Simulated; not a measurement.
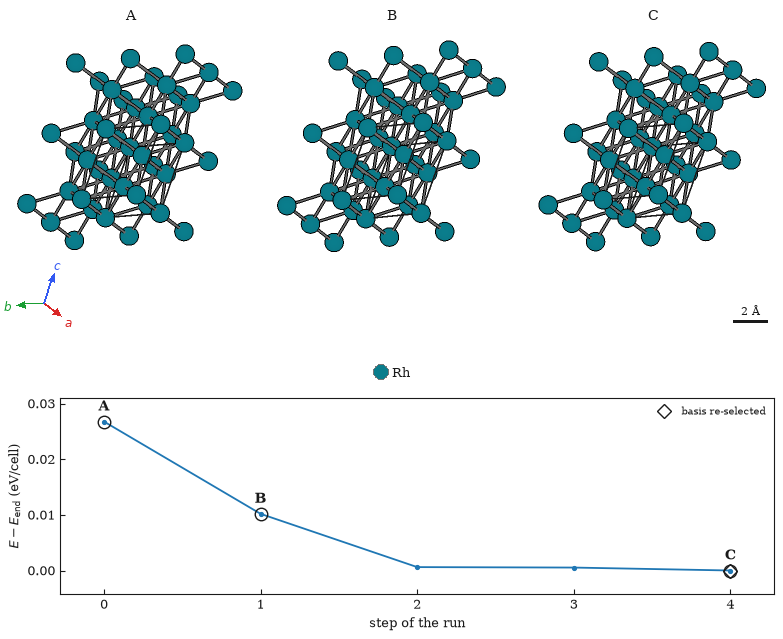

Frames of a relaxation of solid Rh (set up in C2/m), marked on the history of the run. A ball-and-stick model of the reduced cell, repeated 2 × 2 × 2 with one cell outlined, seen from a free direction. Lengths and directions refer to the drawn axes.

Case: film's bulk on the substrate's plane, third vector and atoms relaxed.

Level of theory: DFT PBE, scalar-relativistic, plane waves, PAW. Set-up: plane-wave cutoff 420 eV; k-point mesh 5 × 4 × 44; occupations gaussian; smearing width 0.1 eV; no spin polarisation; cell relaxed at fixed a, b, gamma; force threshold 0.01 eV/Å; at most 50 steps.

> What happens along the run?

The atoms keep their places relative to the cell (all moves are under 0.005 Å). The drawn cell changes as follows: a 2.777 → 2.773 Å (−0.1 %), b 3.909 → 3.932 Å (+0.6 %), c 4.519 → 4.605 Å (+1.9 %), α 112.7° → 113.4°, β 105.7° → 105.5°, γ 90.7° → 90.6°; the volume changes by +1.9 %. Near-neighbour distances that change, for instance: Rh–Rh 2.658 → 2.694 Å, Rh–Rh 2.730 → 2.762 Å, Rh–Rh 2.777 → 2.772 Å. The space group, which depends on the tolerance, stays C2/m (No. 12). Over 3 accepted moves (4 points after the start) the energy falls by 26.8 meV per cell of the calculation. All forces vanish by symmetry, so only the cell relaxes. Pressure: −4.65 GPa at the start and −9.38 GPa at the end. The SCF was repeated once at an unchanged geometry on a basis and grid sized afresh for the cell, which shifted the energy by 0.5 meV per cell of the calculation at most. The run took 27 s on 8 threads of Arm Neoverse V2, with other jobs on the host, peak memory 0.75 GiB. Energy changes below include the shifts from bases selected anew. From step 0 to 1: volume +3.1 %, energy −16.6 meV per cell of the calculation. From step 1 to 4: volume −1.2 %, energy −10.2 meV per cell of the calculation.

```tsv
step	E − E(0), meV/atom	pressure, GPa	volume, Å³/atom	note
0	0.00	-4.65	14.397	
1	-5.53	-11.99	14.843	
2	-8.71	-9.59	14.682	
3	-8.74	-9.38	14.669	
4	-8.92	-9.38	14.669	same geometry, new basis
```
